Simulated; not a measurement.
## Electronic structure of Si4O (slab) in real space

The calculation's input:

```
crystal:
  lattice:
    - [3.8333442603, 0.0, 0.0]
    - [0.0, 3.8333442603, 0.0]
    - [0.0, 0.0, 21.1034818054]
  atoms:
    - { symbol: Si, position: [0.0, 0.5, 0.1895421825] }
    - { symbol: Si, position: [0.0, 0.0, 0.2537634268] }
    - { symbol: Si, position: [0.5, 0.0, 0.3207061911] }
    - { symbol: Si, position: [0.5, 0.5, 0.3839879068] }
    - { symbol: O, position: [1.0, 1.0, 0.4882361072], spin: 2.0 }
basis:
  ecutwfc: 420
kpoints:
  mp_grid: { grid: [7, 7, 1] }
hamiltonian:
  xc: pbe
  pseudopotentials: { kind: paw, paw: { folder: soft_1 } }
  dispersion: d3bj
scf:
  occupations: { method: gaussian, width: 0.05 }
output:
  forces: true
  eigenvalues: true
  populations: true
  write_density: true
  write_potential: true
  elf: true
  volumetric_format: npy
magnetization:
  spin_polarized: true
efield:
  axis: 3
  dipole_correction: true
  ramp_width: 0.04
```

Command:

```sh
dft run input.yaml --threads 1 --pin off --max-ram 3072MiB --backend cpu --events-out ev --progress --plain --runs-dir out
```

A point of a scan over the structure, not its minimum; not relaxed (largest force 0.6 eV/Å); PAW files of the earlier set (soft_1); spin-polarised.

Computed with an electronic-structure code, DFT PBE+D3(BJ), scalar-relativistic, plane waves, PAW.

The density is the valence pseudo-density of a PAW calculation; it isn't the true density close to the nuclei.

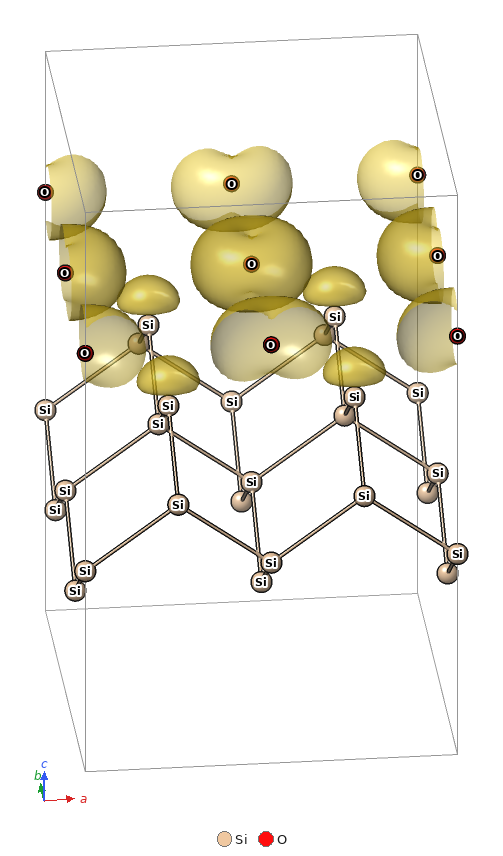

Figure 1. Isosurface of the spin density (up minus down) at +0.03 e/Å³ (yellow), seen at an oblique angle. Sticks mark near contacts.

**Describe the spin distribution.**

The largest spin moments sit on O: +1.7 μB in one cell of 5 atoms, with smaller moments on Si (up to +0.06 μB): a single local moment. The cell of the calculation (5 atoms) carries 2.0 μB of net spin moment.

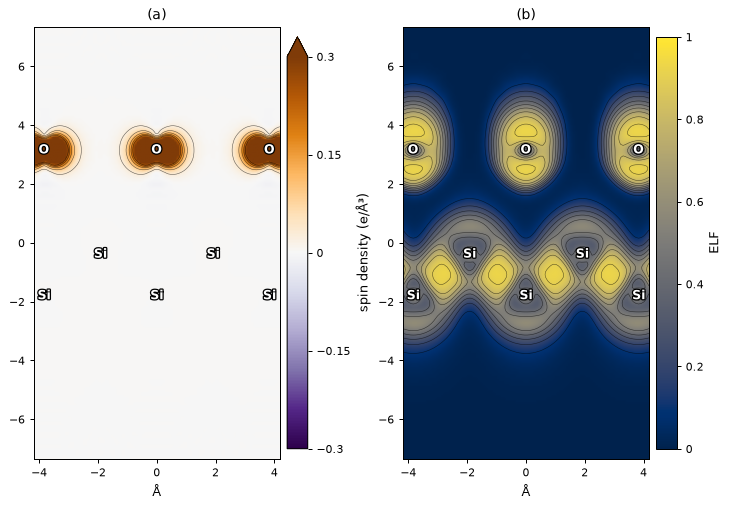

Figure 2. (a) spin density (up minus down); (b) electron localisation function on the (010) plane of the calculation cell, a cut from vacuum to vacuum.

**Interpret the plot.**

- The plane passes through Si and O nuclei.
- Si–Si (2.38 Å): the ELF peaks at about 0.95 between the atoms.

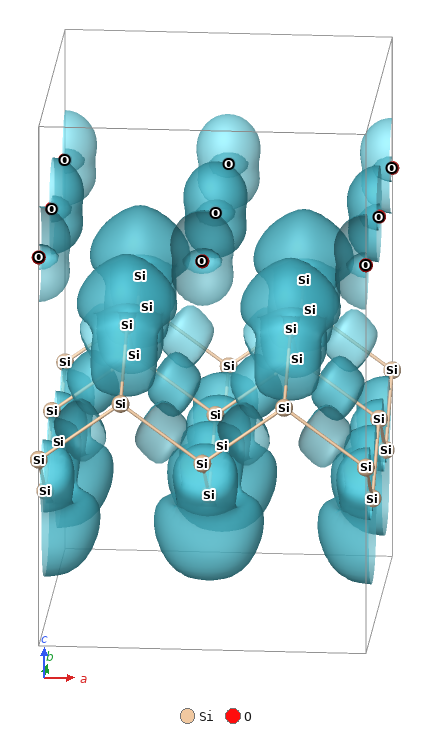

Figure 3. Isosurface of the ELF at 0.75 (cyan), seen at an oblique angle. Core shells and regions of very low density are left out. Sticks mark near contacts.

**Describe the localisation domains.**

At this value the surface marks out two regions between bonded Si–Si atoms, two regions on Si in which the atom's valence shell and bonds are merged and one region wrapped around O (its valence shell), counted in one cell of 5 atoms. Counts are for one cell; the picture repeats the cell along the surface.


Si–Si (2.34 Å): the ELF peaks at about 0.95 between the atoms. Si–O (3.49 Å): the ELF peaks at about 0.90 in the valence shell of Si, 1.0 Å from its nucleus, and drops to about 0.05 between the two atoms: no localised pair shows between them.

**Metal or insulator at this level of theory?**

It is metallic or semimetallic at this level of theory: no gap opens.

The PBE+D3(BJ) single point behind this (5 atoms in its input) took 2 min on one thread of Arm Neoverse N1, with a peak memory of 0.48 GiB. The host was shared, so the time is rough. The program was a development build.
